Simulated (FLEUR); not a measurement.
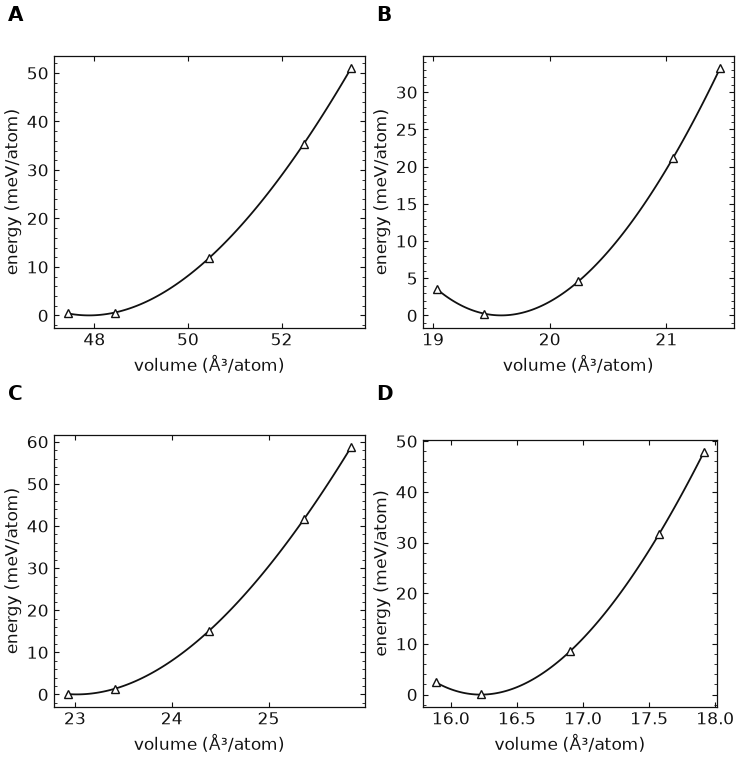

Each panel shows the energy against volume for one of these solids: MgSe, Fm-3m (No. 225); SnS, Fm-3m (No. 225); SnSe, P4/nmm (No. 129); SrO, Fm-3m (No. 225).

Computed with FLEUR MaX-R8.1 (later development tree): all-electron LAPW DFT, no spin polarisation; energies at scaled volumes of the given cell, shape and fractions fixed, counted from the fit's minimum, third-order Birch-Murnaghan fit. Level: LDA.

Question: Which panel belongs to which solid?

Answer: A is SnSe (energy from 0.41 meV/atom to 50.98 meV/atom, V0 47.88 Å³/atom, B0 30.1 GPa); B is MgSe (energy from 0.24 meV/atom to 33.22 meV/atom, V0 19.58 Å³/atom, B0 69.3 GPa); C is SnS (energy from 0.08 meV/atom to 58.70 meV/atom, V0 23.02 Å³/atom, B0 65.7 GPa); D is SrO (energy from 0.01 meV/atom to 47.87 meV/atom, V0 16.23 Å³/atom, B0 105 GPa).

For SnSe, limits of the calculation: the atomic fractions, and in a volume scan the shape, are frozen while scaling, which makes layered, chain and framework solids too stiff.
